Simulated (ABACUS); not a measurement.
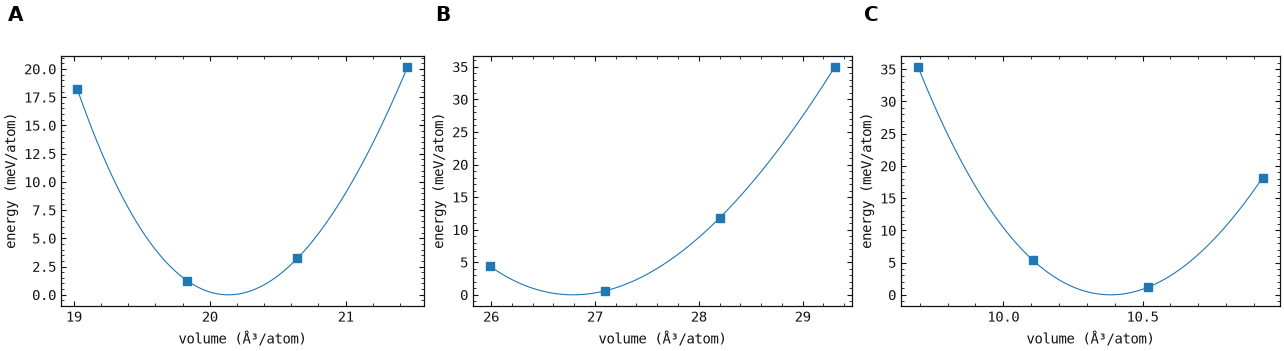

Each panel shows the energy against volume for one of these solids: GaP, F-43m (No. 216); SiC, P6_3mc (No. 186); Sn, I4_1/amd (No. 141).

Calculation (ABACUS 3.10.1): DFT in plane waves or numerical atomic orbitals with pseudopotentials, no spin polarisation; energies at scaled volumes of the given cell, shape and fractions fixed, counted from the fit's minimum, third-order Birch-Murnaghan fit. Level: PBEsol.

Question: Which panel belongs to which solid?

Answer: A is GaP (energy from 1.23 meV/atom to 20.17 meV/atom, V0 20.14 Å³/atom, B0 85 GPa); B is Sn (energy from 0.61 meV/atom to 34.97 meV/atom, V0 26.79 Å³/atom, B0 55.9 GPa); C is SiC (energy from 1.16 meV/atom to 35.35 meV/atom, V0 10.38 Å³/atom, B0 220 GPa).

For SiC, limits of the calculation: the atomic fractions, and in a volume scan the shape, are frozen while scaling, which makes layered, chain and framework solids too stiff.

For Sn, limits of the calculation: the atomic fractions, and in a volume scan the shape, are frozen while scaling, which makes layered, chain and framework solids too stiff.

Time and hardware: 13 of the runs behind this (PBEsol equation of state; inputs of 2 to 8 atoms) took 13 s to 1.7 min of wall time each (median 27 s), on 4 MPI ranks of various AMD EPYC and Intel Xeon processors. Launch command of the longest: `OMP_NUM_THREADS=1 mpirun -np 4 abacus > log`. The hosts were shared with other jobs.
